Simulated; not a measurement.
## ZrO$_{2}$: 6 runs along one coordinate

System: ZrO$_{2}$ (12 atoms in the cell).
Method: DFT PBEsol, scalar-relativistic, plane waves, PAW, PAW set soft_1, no spin polarisation.

The 6 runs differ only in the geometry, by a shift of atoms along one path in a fixed cell. The shift s is measured from run 4: O9 moves along the Cartesian direction (0.00, 0.00, 1.00), and O10, O11 and O12 with it in fixed proportion. The structure derives from a Materials Project entry.

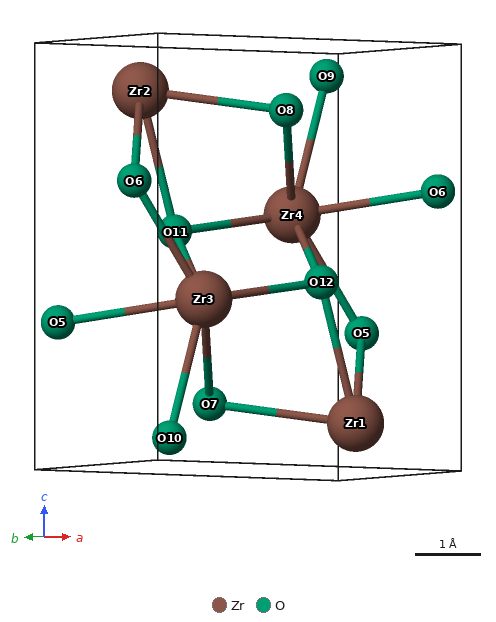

Figure 1. The structure of run 4 (ball-and-stick view of the cell of the calculation, seen at an oblique angle; atoms are numbered from 1 in the order of the input).

### Input of run 4
```yaml
crystal:
  lattice:
    - [5.6494837488, 0.0, 0.0]
    - [0.0, 3.377120489, 0.0]
    - [0.0, 0.0, 6.5846262116]
  atoms:
    - { symbol: Zr, position: [0.7532561279, 0.25, 0.1110261119] }
    - { symbol: Zr, position: [0.2467438721, 0.75, 0.8889738881] }
    - { symbol: Zr, position: [0.2532561279, 0.25, 0.3889738881] }
    - { symbol: Zr, position: [0.7467438721, 0.75, 0.6110261119] }
    - { symbol: O, position: [0.9757016428, 0.75, 0.338857752] }
    - { symbol: O, position: [0.0242983572, 0.25, 0.661142248] }
    - { symbol: O, position: [0.4757016428, 0.75, 0.161142248] }
    - { symbol: O, position: [0.5242983572, 0.25, 0.838857752] }
    - { symbol: O, position: [0.8599453482, 0.75, 0.9386247476] }
    - { symbol: O, position: [0.1400546518, 0.25, 0.0613752524] }
    - { symbol: O, position: [0.3599453482, 0.75, 0.5613752524] }
    - { symbol: O, position: [0.6400546518, 0.25, 0.4386247476] }
basis:
  ecutwfc: 520.0
kpoints:
  mp_grid: { grid: [4, 8, 4] }
hamiltonian:
  xc: pbesol
  pseudopotentials: { kind: paw, paw: { folder: soft_1 } }
scf:
  occupations: { method: gaussian, width: 0.05 }
output:
  forces: true
  stress: true
  eigenvalues: true
```

Command:
```bash
dft run input.yaml --threads 4 --pin off --max-ram 8192MiB --backend cpu --events-out ev --progress --plain --runs-dir out
```

Lattice vectors (Å) and fractional positions of run 4:
```
   5.649484    0.000000    0.000000
   0.000000    3.377120    0.000000
   0.000000    0.000000    6.584626
Zr  0.753256  0.250000  0.111026
Zr  0.246744  0.750000  0.888974
Zr  0.253256  0.250000  0.388974
Zr  0.746744  0.750000  0.611026
O   0.975702  0.750000  0.338858
O   0.024298  0.250000  0.661142
O   0.475702  0.750000  0.161142
O   0.524298  0.250000  0.838858
O   0.859945  0.750000  0.938625
O   0.140055  0.250000  0.061375
O   0.359945  0.750000  0.561375
O   0.640055  0.250000  0.438625
```

Run 3 differs from it as follows:
```diff
-    - { symbol: O, position: [0.8599453482, 0.75, 0.9386247476] }
-    - { symbol: O, position: [0.1400546518, 0.25, 0.0613752524] }
-    - { symbol: O, position: [0.3599453482, 0.75, 0.5613752524] }
-    - { symbol: O, position: [0.6400546518, 0.25, 0.4386247476] }
+    - { symbol: O, position: [0.8599453482, 0.75, 0.9122635666] }
+    - { symbol: O, position: [0.1400546518, 0.25, 0.0877364334] }
+    - { symbol: O, position: [0.3599453482, 0.75, 0.5877364334] }
+    - { symbol: O, position: [0.6400546518, 0.25, 0.4122635666] }
```

### Results, with one run withheld

| run | shift s of O9 (Å) | free energy per atom, from the lowest run given (meV) | pressure (GPa) | gap on the mesh (eV) | force along the path (eV/Å) |
| --- | --- | --- | --- | --- | --- |
| 1 | −0.3473 | 162.62 | −4.85 | 1.98 | 17.836 |
| 2 | −0.2605 | 59.30 | −9.57 | 2.21 | 10.927 |
| 3 | −0.1736 | ? | ? | ? | ? |
| 4 | 0.0000 | 0.00 | −12.16 | 2.91 | −4.298 |
| 5 | 0.0869 | 45.10 | −9.90 | 3.06 | −8.082 |
| 6 | 0.1737 | 116.03 | −6.40 | 2.99 | −11.484 |

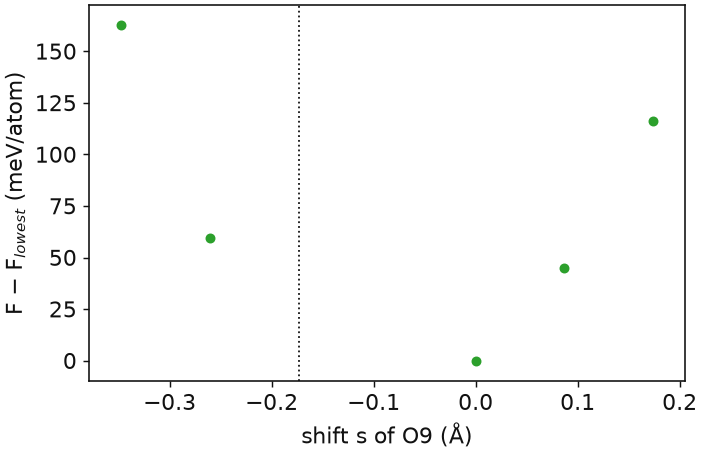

Figure 2. Free energy per atom of the runs given; the dotted line marks run 3.

What should run 3 give?

A cubic polynomial in the coordinate, fitted to the 5 runs given, misses them by at most 0.49 meV per atom. With x = s + 0.0694, it reads F = −16.173 + 78.65 x + 2231 x² − 1317.4 x³ (meV per atom). At run 3 it gives 1.35 meV per atom, and the run itself gives 2.04. The slope of the fit gives a force −dF/ds of 5.150 eV/Å along the path (summed over the atoms that move), and the printed forces give 5.046 eV/Å. The fit has its minimum at s = −0.0868 Å. The gap on the mesh lies between 1.98 eV (run 1) and 3.06 eV (run 5); run 3 has 2.49 eV. These are gaps of this functional on this mesh, which can miss the band edges; they aren't the measured gap.

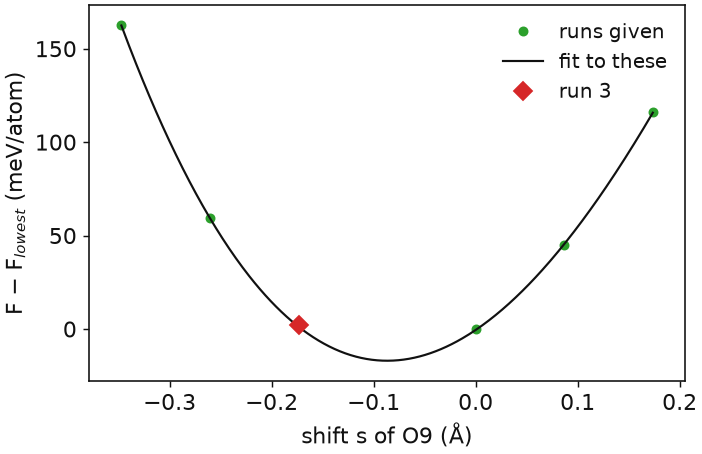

Figure 3. The fit and the withheld run.

### Output, shortened to warnings, some set-up lines, iterations and results (run 3)
```
Warning: [file] the record states the generating functional pbe (its physics header spells it `PBE`), which answers neither for hamiltonian.xc's functional nor for the pbesol family's — results may be inconsistent (PPs are generated against a specific XC)
Warning: [file] the record states the generating functional pbe (its physics header spells it `PBE`), which answers neither for hamiltonian.xc's functional nor for the pbesol family's — results may be inconsistent (PPs are generated against a specific XC)
Basis set: ecut = 520 eV, 3417 PW (Γ), exchange–correlation on 90×54×100 points (8 copies of the dense FFT grid, shifted against one another)
Symmetry: 8 space group operations
k-points: 45 of 128
Initial density: superposition of atomic densities (chi_scale 0.1, normalization cell, long waves kept (reshape's long-wave potential 0.00 eV rms))
[...]
SCF iter   1: F=—  HF=-21021.785550 eV  |F-HF|=—  |Δ(HF+E_count)|=         —  Δρ=5.33e-2  dr2=2.16e0  ethr=3.10e-3  ⟨swp⟩=5.5  Hψ=10187  notcnv=0
SCF iter   2: F=—  HF=-21021.865683 eV  |F-HF|=—  |Δ(HF+E_count)|=   8.01e-2  Δρ=2.90e-2  dr2=6.34e-1  ethr=2.25e-3  ⟨swp⟩=2.9  Hψ=4684  notcnv=0  defer=229
SCF iter   3: F=—  HF=-21021.947988 eV  |F-HF|=—  |Δ(HF+E_count)|=   8.23e-2  Δρ=1.51e-2  dr2=1.91e-1  ethr=6.60e-4  ⟨swp⟩=2.0  Hψ=4042  notcnv=0  defer=229
SCF iter   4: F=—  HF=-21021.941224 eV  |F-HF|=—  |Δ(HF+E_count)|=   6.76e-3  Δρ=1.98e-3  dr2=3.38e-3  ethr=1.99e-4  ⟨swp⟩=2.3  Hψ=4114  notcnv=0  defer=229
SCF iter   5: F=—  HF=-21021.943738 eV  |F-HF|=—  |Δ(HF+E_count)|=   2.51e-3  Δρ=1.41e-3  dr2=2.02e-3  ethr=3.52e-6  ⟨swp⟩=2.0  Hψ=4252  notcnv=0  defer=94
SCF iter   6: F=—  HF=-21021.943406 eV  |F-HF|=—  |Δ(HF+E_count)|=   3.32e-4  Δρ=2.22e-4  dr2=3.19e-5  ethr=2.10e-6  ⟨swp⟩=2.0  Hψ=3902  notcnv=0  defer=94
SCF iter   7: F=—  HF=-21021.943428 eV  |F-HF|=—  |Δ(HF+E_count)|=   2.26e-5  Δρ=3.08e-5  dr2=9.13e-7  ethr=3.32e-8  ⟨swp⟩=2.8  Hψ=5052  notcnv=0  defer=94
SCF iter   8: F=-21021.943429 eV  HF=-21021.943429 eV  |F-HF|=8.88e-9  |Δ(HF+E_count)|=   6.16e-7  Δρ=4.90e-6  dr2=1.94e-8  ethr=1.04e-10  ⟨swp⟩=10.9  Hψ=11588  notcnv=0
SCF 1 converged in 8 iterations: F = -21021.943429 eV  dr2 = 1.94e-8
SCF converged after 8 iterations
Free energy (F): -21021.943429 eV
Harris-Foulkes:  -21021.943429 eV  (|F-HF|=8.88e-9)
Internal energy: -21021.943429 eV  (E = F + TS)
E sigma→0 (E₀):  -21021.943429 eV
Fermi energy:    13.973365 eV
--- Per-component energies (eV) ---
  E_band       = -178.975510
  E_kinetic    = 2604.837955
  E_local      = -3910.455912  (includes V_loc(G=0)·N_el)
  E_nonlocal   = 713.853755
  E_hartree    = 1298.210178
  E_xc         = -1185.494981
  E_vxc        = -1462.400136  (∫ρ·V_xc dr)
  E_paw        = -12889.656837  (= ΣΔE_a)
  E_vpaw       = -721.232988  (= ΣTr[D̂ρ^β])
  E_aug_tail   = 0.001608  (compensation charges beyond the density's cutoff)
  E_ewald      = -7654.184381
  E_core_change = 0.945187  (= ΣΔE_core)
  E_smearing   = -0.000000  (= −TS)
  E_closure    = -0.000000  (closes the sum)
  Σ components = -21021.943429   (vs F -21021.943429, Δ=0.00e0)
--- Forces (eV/Å), atoms counted from 1 ---
  atom   1  Zr    -0.05060451    -0.00000000    -0.73628126
  atom   2  Zr     0.05060451     0.00000000     0.73628126
  atom   3  Zr    -0.05060451     0.00000000     0.73628126
  atom   4  Zr     0.05060451    -0.00000000    -0.73628126
  atom   5  O      0.14495799     0.00000000     0.40094147
  atom   6  O     -0.14495799    -0.00000000    -0.40094147
  atom   7  O      0.14495799     0.00000000    -0.40094147
  atom   8  O     -0.14495799     0.00000000     0.40094147
  atom   9  O      0.26343237    -0.00000000     1.26147109
  atom  10  O     -0.26343237     0.00000000    -1.26147109
  atom  11  O      0.26343237     0.00000000    -1.26147109
  atom  12  O     -0.26343237    -0.00000000     1.26147109
  max |Σ_I F_I| component: 2.22e-16 eV/Å
--- Stress (GPa, compression-positive) ---
      -13.707642      -0.000000       0.000000
       -0.000000     -11.733323       0.000000
        0.000000       0.000000     -11.168492
  P = ⅓ Tr σ = -12.2032 GPa (-122.032 kbar)
```

Warnings of the run: the PAW datasets were made with another functional.

Timing: 6 timed runs behind this (PBEsol single point; inputs of 12 atoms) took 13 to 15 s of wall time each (median 13 s), on 4 threads of Arm Neoverse N1. The hosts were shared with other jobs. The program was a development build.
